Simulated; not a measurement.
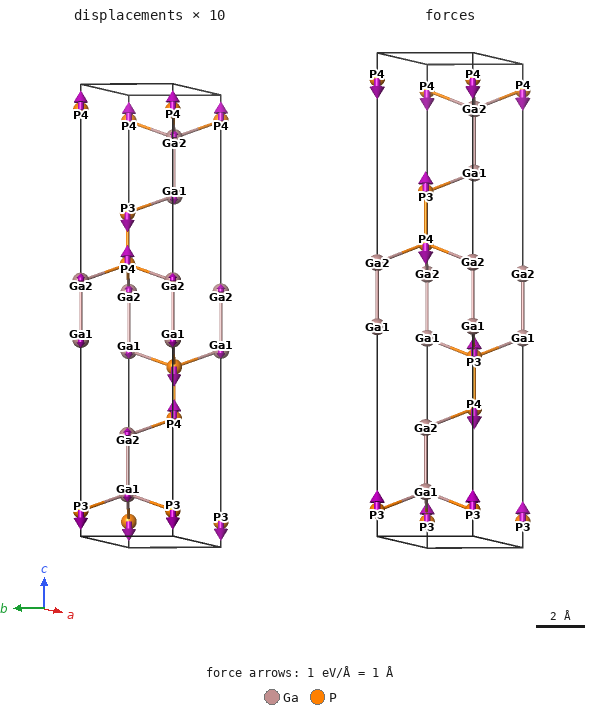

Left: a symmetric starting cell of GaP, with purple arrows for the displacements applied to it (without the part that the change of the cell carries along). Right: the displaced structure with the computed forces. Besides, the cell is strained by +6.9 % along c and +3.9 % across it (volume +15.4 %). Style: ball-and-stick. Shown: the conventional cell (3 times the calculation's cell), from a free direction. Lengths and directions refer to the drawn axes.

These are results of DFT PBEsol, scalar-relativistic, plane waves, PAW, not measurements. Set-up: plane-wave cutoff 420 eV; k-point mesh 9 × 9 × 9; occupations gaussian; smearing width 0.02 eV; no spin polarisation.

**Where do the forces point?**

Atoms are displaced by up to 0.08 Å (root mean square over those that move 0.06 Å) relative to the cell: Ga1 0.03 Å along −c, P4 0.08 Å along +c. No relaxation follows. The starting cell wasn't computed here and needn't be at equilibrium, so the pressure needn't be due to the change alone. Among the bonded contacts that change: Ga–Ga 2.494 → 2.733 Å, Ga–P 2.403 → 2.526 Å, P–P 2.214 → 2.199 Å. The space group stays R-3m (No. 166). The pressure is −8.6 GPa (not all of it need come from the change, since the unchanged cell can be under pressure at this level too). The principal stresses (compression positive) are −9.5 GPa along c and −8.1 GPa across it. The largest forces, 0.89 eV/Å, act on P3 and P4; on P4 it points along −c. The forces mostly point back along the displacements (cosine −0.91).

Time and hardware: the PBEsol single point behind this (4 atoms in its input) needed 4.9 s of wall time on one thread (processor not recorded). The command was `dft run input.yaml --threads 1 --pin off --max-ram 1331MiB --backend cpu --events-out ev --progress --plain --runs-dir out`. The program was a development build.
